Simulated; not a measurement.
Al$_{4}$Ga$_{5}$N$_{8}$ (cell with a defect)

Input file:

```
crystal:
  lattice:
    - [3.1682734759, 3.1682734759, -4.4631407588]
    - [-3.1682734759, 3.1682734759, 4.4631407588]
    - [3.1682734759, -3.1682734759, 4.4631407588]
  atoms:
    - { symbol: Al, position: [0.5, 0.5, 0.5] }
    - { symbol: Al, position: [0.5, 0.0, 0.0] }
    - { symbol: Al, position: [0.0, 0.0, 0.5] }
    - { symbol: Al, position: [0.0, 0.5, 0.0] }
    - { symbol: Ga, position: [0.5, 0.5, 0.0] }
    - { symbol: Ga, position: [0.5, 0.0, 0.5] }
    - { symbol: Ga, position: [0.0, 0.0, 0.0] }
    - { symbol: Ga, position: [0.0, 0.5, 0.5] }
    - { symbol: "N", position: [0.25, 0.3691374581, 0.6191374581] }
    - { symbol: "N", position: [0.25, 0.8691374581, 0.1191374581] }
    - { symbol: "N", position: [0.75, 0.8691374581, 0.6191374581] }
    - { symbol: "N", position: [0.75, 0.3691374581, 0.1191374581] }
    - { symbol: "N", position: [0.25, 0.3808625419, 0.1308625419] }
    - { symbol: "N", position: [0.25, 0.8808625419, 0.6308625419] }
    - { symbol: "N", position: [0.75, 0.8808625419, 0.1308625419] }
    - { symbol: "N", position: [0.75, 0.3808625419, 0.6308625419] }
    - { symbol: Ga, position: [0.5028217893, 0.2446143412, 0.2508150017], spin: 1.0 }
basis:
  ecutwfc: 420
  xc_grid: 2
kpoints:
  mp_grid: { grid: [3, 3, 3], shift: [0.0, 0.0, 0.0] }
hamiltonian:
  xc: pbe
scf:
  occupations: { method: gaussian, width: 0.02 }
output:
  forces: true
  stress: false
  eigenvalues: true
  populations: true
  write_density: true
  write_potential: true
  elf: true
  volumetric_format: npy
magnetization:
  spin_polarized: true
relax:
  adjacent_minimum: "off"
  f_tol: 0.02
  max_steps: 60
```

Command:

```sh
dft run input.yaml --threads 4 --pin off --max-ram 8192MiB --backend cpu --events-out ev --progress --plain --runs-dir out
```

The fields are those of the run's last geometry, not of the input's.

The SCF solution may not be the lowest one; the program warned that a starting moment wasn't kept; spin-polarised, but the moments vanished.

These are results of an electronic-structure code, DFT PBE, scalar-relativistic, plane waves, PAW, not measurements.

In a PAW calculation such maps are meaningful between the atoms, not at the nuclei.

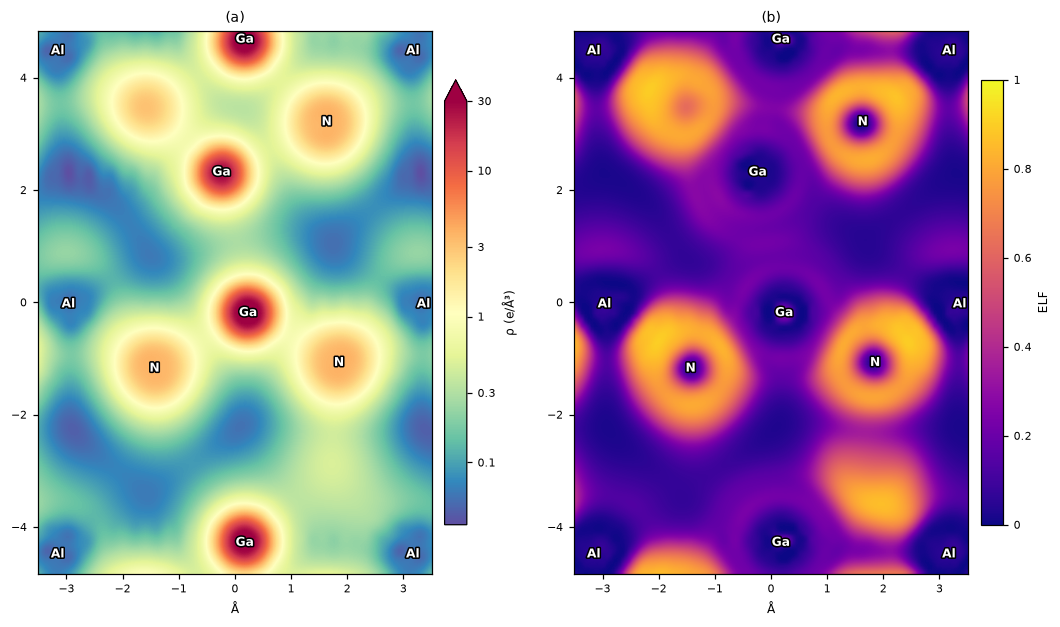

Figure 1. (a) valence electron density; (b) electron localisation function on the (011) plane of the calculation cell.

Interpret the plot.

- The plane passes through Al, Ga and N nuclei.
- Atoms just off the plane (N, 0.4 Å away) can leave unmarked features too.
- Ga–N (1.85 Å): ρ at the midpoint is about 0.89 e/Å³; the ELF peaks at about 0.80 in the valence shell of N, 0.6 Å from its nucleus, and is about 0.50 at the midpoint.
- Al–N (1.83 Å): the density is about 0.74 e/Å³ at the midpoint; the ELF peaks at about 0.90 between the atoms.
- Ga–N (1.94 Å): ρ at the midpoint is about 0.75 e/Å³; the ELF peaks at about 0.85 in the valence shell of N, 0.7 Å from its nucleus, and is about 0.45 at the midpoint.
- Al–N (1.92 Å): ρ is about 0.65 e/Å³ halfway; the ELF peaks at about 0.90 between the atoms.
- Between the atoms the lowest density in this plane is 0.04 e/Å³.

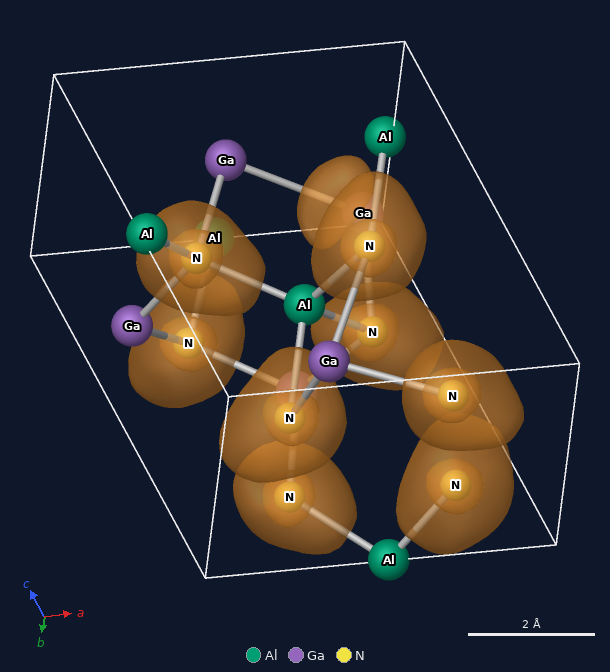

Figure 2. Isosurface of the electron localisation function at 0.7 (orange), seen at an oblique angle. Only the valence region is drawn (cores and ρ < 0.01 e/Å³ removed). Sticks mark near contacts.

What do the ELF domains correspond to?

The ELF exceeds this value in eight regions on N in which the atom's valence shell and bonds are merged and one pocket between the atoms, centred on no nucleus (multi-centre or interstitial), counted in one cell of 17 atoms. Any copies at cell faces, edges or corners count once.


Al–N (1.80 Å): the ELF peaks at about 0.90 between the atoms.

A run of the PBE relaxation behind this (17 atoms in its input) took 11 min on 4 threads of AMD EPYC 9R14 (Zen 4), with a peak memory of 0.91 GiB. The host was shared, so the time is rough. The program was a development build.
